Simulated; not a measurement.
System: WN2.

Input file:

```
crystal:
  lattice:
    - [1.5021475338, 0.867265283, 4.7386986538]
    - [-1.5021475338, 0.867265283, 4.7386986538]
    - [0.0, -1.734530566, 4.7386986537]
  atoms:
    - { symbol: W, position: [0.0, 0.0, 0.0] }
    - { symbol: "N", position: [0.2610900825, 0.2610900825, 0.2610900825] }
    - { symbol: "N", position: [0.7389099175, 0.7389099175, 0.7389099175] }
kpoints:
  mp_grid: { grid: [6, 6, 6] }
  band_path:
    path:
      - [0.0, 0.0, 0.0]
      - [0.5, 0.5, 0.5]
      - [0.8110030373, 0.1889969627, 0.5]
      - [0.5, -0.1889969627, 0.1889969627]
      - [0.5, 0.0, 0.0]
      - [0.3444984814, -0.3444984814, 0.0]
      - [0.6555015186, 0.0, 0.3444984814]
      - [0.5, 0.0, 0.5]
      - [-0.114583, 0.0, 0.114583]
    npoints: 1
hamiltonian:
  xc: hse06
scf:
  occupations: { method: fermi_dirac, width: 0.02 }
  n_extra_bands: 4
output:
  forces: true
  stress: true
  eigenvalues: true
  write_density: true
  write_potential: true
  elf: true
  volumetric_format: npy
```

Launched as:

```sh
dft run input.yaml --threads 4 --pin off --max-ram 4608MiB --backend cpu --events-out ev --progress --plain --runs-dir out
```

Below, planes, directions and counts refer to the conventional cell (a = 3.00 Å, b = 3.00 Å, c = 14.22 Å, α = 90.00°, β = 90.00°, γ = 120.00°).

Space group R-3m; started from the measured structure prototype, which need not be the ambient phase; not relaxed (largest force 0.4 eV/Å).

Level of theory: DFT, HSE06, plane waves, PAW.

**What can the converged valence pseudo-density and electron localisation function tell about the bonding?**

W–N (2.02 Å): ρ at the midpoint is about 0.96 e/Å³; the ELF peaks at about 0.80 in the valence shell of N, 0.6 Å from its nucleus, and drops to about 0.30 between the two atoms.

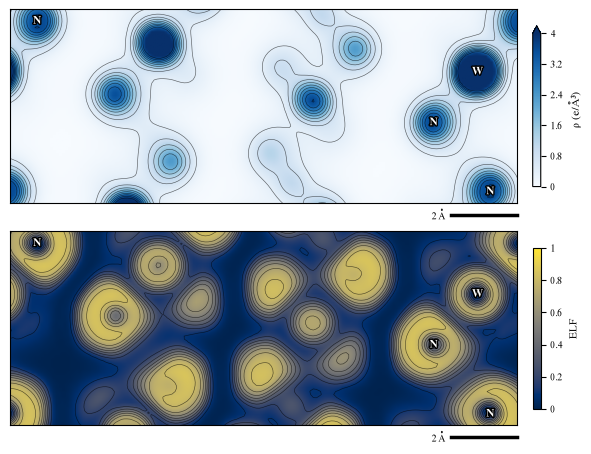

Computed valence pseudo-density and electron localisation function on the (111) plane of the conventional cell, in this order. Atoms just off the plane (W, 0.4 Å away and N, 0.3 Å away) can leave unmarked features too.

Core electrons are frozen (PAW), and the valence fields are smoothed inside the atomic spheres.

Timing: the HSE06 single point behind this (3 atoms in its input) took 40 s (wall time) on 4 threads of Arm Neoverse V1, with a peak memory of 1.3 GiB. The host was shared, so the time is rough. The program was a development build.
